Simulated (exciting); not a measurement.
**A series of single points on AlCu3**

System: AlCu3 (4 atoms in the cell).
Method: Kohn-Sham DFT of a periodic cell, PBEsol, all-electron LAPW+lo, shipped species files, no spin polarisation (exciting sodium).

The 7 runs differ only in the geometry, by an even scaling of the cell at fixed fractional positions. The structure derives from a Materials Project entry.

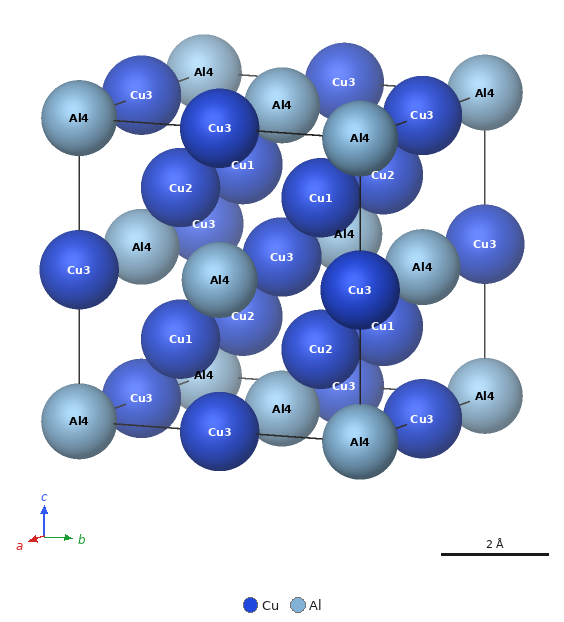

Figure 1. The structure of run 4 (spheres-only view of the cell 4 times as large as that of the calculation, set on its symmetry axes, seen slightly off an axis; atoms are numbered from 1 in the order of the input). An atom can appear more than once, as a periodic image.

**Input of run 4**
```
<input>
  <title>AlCu3</title>
  <structure speciespath="./" tshift="false">
    <crystal scale="1">
      <basevect>0.000000000000 5.457549812230 5.457549812230</basevect>
      <basevect>5.457549812230 0.000000000000 5.457549812230</basevect>
      <basevect>5.457549812230 5.457549812230 0.000000000000</basevect>
    </crystal>
    <species speciesfile="Cu.xml" rmt="2">
      <atom coord="0.750000000000 0.750000000000 0.750000000000"/>
      <atom coord="0.250000000000 0.250000000000 0.250000000000"/>
      <atom coord="0.500000000000 0.500000000000 0.500000000000"/>
    </species>
    <species speciesfile="Al.xml" rmt="2">
      <atom coord="0.000000000000 0.000000000000 0.000000000000"/>
    </species>
  </structure>
  <groundstate do="fromscratch" ngridk="8 8 8" rgkmax="9" gmaxvr="14" lmaxapw="10" lmaxmat="10" lmaxvr="8" xctype="GGA_PBE_SOL" stype="Fermi Dirac" swidth="0.00183747" nempty="26" ValenceRelativity="iora*" epsengy="1e-05" epspot="1e-05" maxscl="60" tforce="true" outputlevel="normal"/>
</input>
```

Command:
```bash
OMP_NUM_THREADS=1 exciting_smp
```

Lattice vectors (Å) and fractional positions of run 4:
```
   0.000000    2.888011    2.888011
   2.888011    0.000000    2.888011
   2.888011    2.888011    0.000000
Cu  0.750000  0.750000  0.750000
Cu  0.250000  0.250000  0.250000
Cu  0.500000  0.500000  0.500000
Al  0.000000  0.000000  0.000000
```

Run 6 has the same physical settings and fractional positions; its lattice vectors (Å) are:
```
   0.000000    2.926015    2.926015
   2.926015    0.000000    2.926015
   2.926015    2.926015    0.000000
```

**Results, with one run withheld**

```csv
run,volume per atom (Å³),"free energy per atom, from the lowest run given (meV)"
1,11.321,19.53
2,11.562,7.49
3,11.803,1.40
4,12.044,0.00
5,12.285,3.07
6,12.526,?
7,12.767,21.28
```

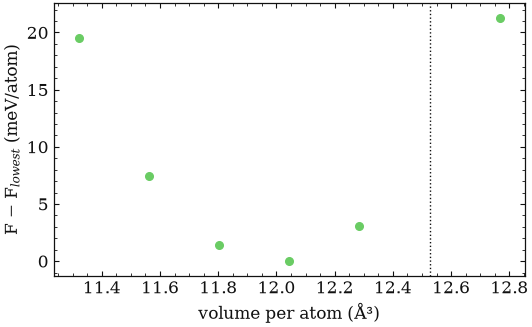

Figure 2. Free energy per atom of the runs given; the dotted line marks run 6.

Estimate the energy of run 6 from the others.

A cubic polynomial in V^(−2/3) (the Birch–Murnaghan form), fitted to the 6 runs given, misses them by at most 0.13 meV per atom. With x = V^(−2/3) − 0.19134 Å⁻², it reads F = −0.072297 + 323.08 x + 3.5202e+05 x² + 1.5293e+05 x³ (meV per atom). At run 6 it gives 10.37 meV per atom, and the run itself gives 10.22. The fit has its minimum at 11.991 Å³ per atom, where V d²F/dV² gives 152 GPa: the bulk modulus at this level, since symmetry fixes the shape and the positions.

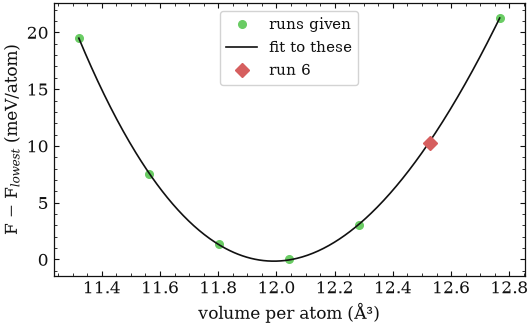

Figure 3. The fit and the withheld run.

**Some lines of the output (run 6)**
```
[...]
 Fermi energy                               :         0.30039202
 DOS at Fermi energy (states/Ha/cell)       :         8.96197296
 Absolute change in total energy   (target) :  0.118624E-04  ( 0.100000E-04)
 Total energy                               :     -5203.45497977
 DOS at Fermi energy (states/Ha/cell)       :         8.96197809
 Absolute change in total energy   (target) :  0.138192E-04  ( 0.100000E-04)
 Total energy                               :     -5203.45498431
 DOS at Fermi energy (states/Ha/cell)       :         8.96197978
 Absolute change in total energy   (target) :  0.453781E-05  ( 0.100000E-04)
 Total energy                               :     -5203.45498284
 DOS at Fermi energy (states/Ha/cell)       :         8.96197882
 Absolute change in total energy   (target) :  0.146934E-05  ( 0.100000E-04)
 Total energy                               :     -5203.45498274
 DOS at Fermi energy (states/Ha/cell)       :         8.96197877
```

Wall time of the runs with 4 atoms in the input: PBEsol equation of state (6 runs), 2.9 to 3.7 min each; PBEsol single point, 3.2 min. They ran on one thread of Intel Xeon 6975P-C (Granite Rapids). Each time covers all that its run computed. The hosts were shared with other jobs.
